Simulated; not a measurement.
Sr

```
Sr
1.0
     4.19198    0.00000    0.00000
    -2.09599    3.63036    0.00000
     0.00000    0.00000   13.73853
Sr
4
Direct
  0.00000 0.00000 0.00000
  0.33333 0.66667 0.25000
  0.00000 0.00000 0.50000
  0.66667 0.33333 0.75000
```

Space group P6₃/mmc; a cell that goes back to a database of computed crystals (as listed there, or changed since), not necessarily the ambient phase.

All numbers below come from DFT PBE+D3(BJ), scalar-relativistic, plane waves, PAW.

Q: What will maps of the valence pseudo-density and electron localisation function show?

A: Sr–Sr (4.20 Å): ρ is about 0.04 e/Å³ halfway; the ELF is about 0.30 at the midpoint; no shared electron pair shows on this line.

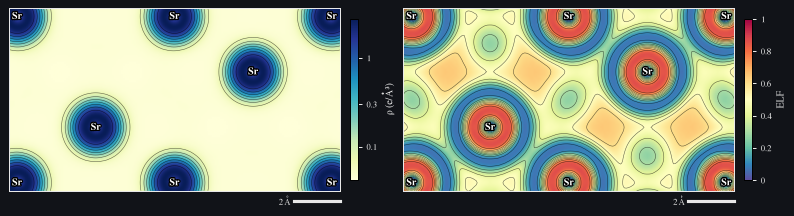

Computed valence pseudo-density and electron localisation function on the (110) plane of the conventional cell, in this order. 

Core electrons are frozen (PAW), and the valence fields are smoothed inside the atomic spheres.

Cost: the PBE+D3(BJ) cell relaxation behind this (4 atoms in its input) took 62 s of wall time on one thread of Arm Neoverse V1, with a peak memory of 0.54 GiB. The host was shared with other jobs. The program was a development build.
